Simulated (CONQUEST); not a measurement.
## Energy of HgF2 along an even scaling of the cell

System: HgF2 (6 atoms in the cell).
Method: Kohn-Sham DFT of a periodic cell, PBEsol, PseudoDojo NC PBEsol, no spin polarisation (CONQUEST 1.3).

The 7 runs differ only in the geometry, by an even scaling of the cell at fixed fractional positions. The structure derives from an entry of the Crystallography Open Database.

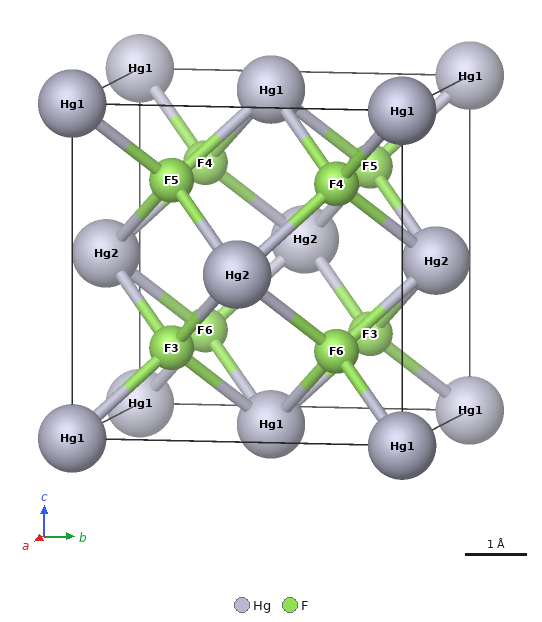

Figure 1. The structure of run 4 (ball-and-stick view of the cell 2 times as large as that of the calculation, set on its symmetry axes, seen slightly off an axis; atoms are numbered from 1 in the order of the input). An atom can appear more than once, as a periodic image.

**Input of run 4**
```
IO.Title HgF2
IO.Coordinates coords.dat
IO.FractionalAtomicCoords T
IO.Iprint 2
IO.Iprint_init 1
General.NumberOfSpecies 2
General.PseudopotentialType hamann
AtomMove.TypeOfRun static
AtomMove.FullStress T
Grid.PointsAlongX 48
Grid.PointsAlongY 48
Grid.PointsAlongZ 60
DM.SolutionMethod diagon
Diag.MPMesh T
Diag.GammaCentred T
Diag.MPMeshX 7
Diag.MPMeshY 7
Diag.MPMeshZ 5
Diag.kT 0.00183747
minE.SCTolerance 1e-6
SC.MaxIters 100
IO.AtomChargeOutput T
%block ChemicalSpeciesLabel
1 200.590 Hg
2 19.000 F
%endblock
```

Command:
```bash
OMP_NUM_THREADS=1 Conquest
```

Lattice vectors (Å) and fractional positions of run 4:
```
   3.917372    0.000000    0.000000
   0.000000    3.917372    0.000000
   0.000000    0.000000    5.540000
Hg  0.000000  0.000000  0.000000
Hg  0.500000  0.500000  0.500000
F   0.000000  0.500000  0.250000
F   0.500000  0.000000  0.750000
F   0.000000  0.500000  0.750000
F   0.500000  0.000000  0.250000
```

Run 6 has the same physical settings and fractional positions; its lattice vectors (Å) are:
```
   3.968922    0.000000    0.000000
   0.000000    3.968922    0.000000
   0.000000    0.000000    5.612903
```

**Results, with one run withheld**

```tsv
run	volume per atom (Å³)	free energy per atom, from the lowest run given (meV)	pressure (GPa)	gap on the mesh (eV)
1	13.319	21.37	7.98	0.80
2	13.603	9.78	5.02	0.80
3	13.886	3.09	2.79	0.80
4	14.169	0.00	0.72	0.80
5	14.453	0.94	−1.79	0.79
6	14.736	?	?	?
7	15.019	13.23	−4.82	0.78
```

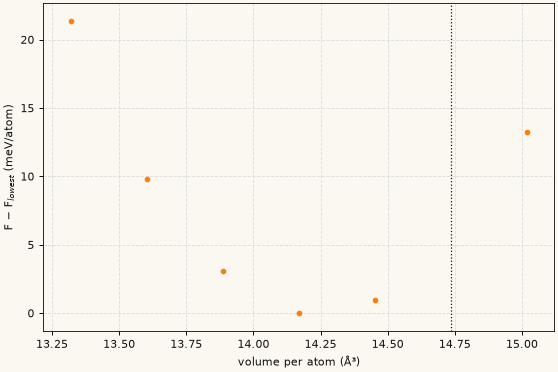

Figure 2. Free energy per atom of the runs given; the dotted line marks run 6.

Fit the runs given and predict run 6.

A cubic polynomial in V^(−2/3) (the Birch–Murnaghan form), fitted to the 6 runs given, misses them by at most 0.16 meV per atom. With x = V^(−2/3) − 0.17169 Å⁻², it reads F = 0.71776 + 1074.9 x + 3.6094e+05 x² − 1.5478e+06 x³ (meV per atom). At run 6 it gives 5.44 meV per atom, and the run itself gives 5.82. The slope of the fit gives a pressure −dF/dV of −3.49 GPa there, and the run prints −3.55 GPa. The two needn't agree exactly: the fit is approximate, and the printed stress carries an error of its own. The fit has its minimum at 14.240 Å³ per atom, where V d²F/dV² gives 107 GPa: the bulk modulus at this level, since symmetry fixes the shape and the positions.

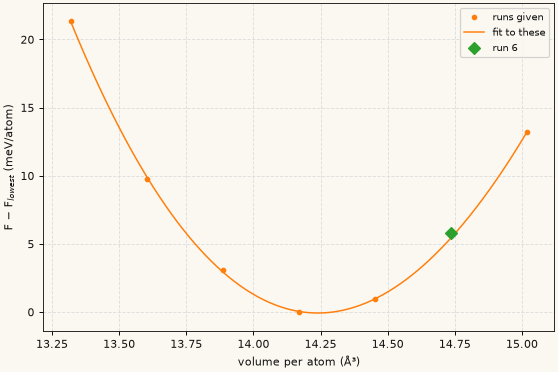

Figure 3. The fit and the withheld run.

**Some lines of the output (run 6)**
```
[...]
          DFT Total Energy                 :      -431.222606012402366 Ha
          Free Energy (E-TS)               :      -431.264508278964058 Ha
          DFT Total Energy                 :      -431.262801535916537 Ha
          Free Energy (E-TS)               :      -431.263259107683211 Ha
          DFT Total Energy                 :      -431.263134880512553 Ha
          Free Energy (E-TS)               :      -431.263210698194996 Ha
          DFT Total Energy                 :      -431.263204794359581 Ha
          Free Energy (E-TS)               :      -431.263208983705567 Ha
          DFT Total Energy                 :      -431.263206203147206 Ha
          Free Energy (E-TS)               :      -431.263208058694090 Ha
          DFT Total Energy                 :      -431.263207637961500 Ha
      | Free Energy as E-TS      =      -431.263208058694090 Ha
      |* DFT total energy        =      -431.263207637961500 Ha
    force: Average pressure:     -3.55200207 GPa
```

Notes: Spin–orbit coupling is left out, which matters for Hg. With a small basis of atomic orbitals these values can differ much from converged plane-wave results.

Run times: 7 timed runs behind this (PBEsol equation of state) took 63 to 71 s of wall time each (median 66 s), on one thread of Intel Xeon 6975P-C (Granite Rapids). The hosts were shared, so the times are rough.
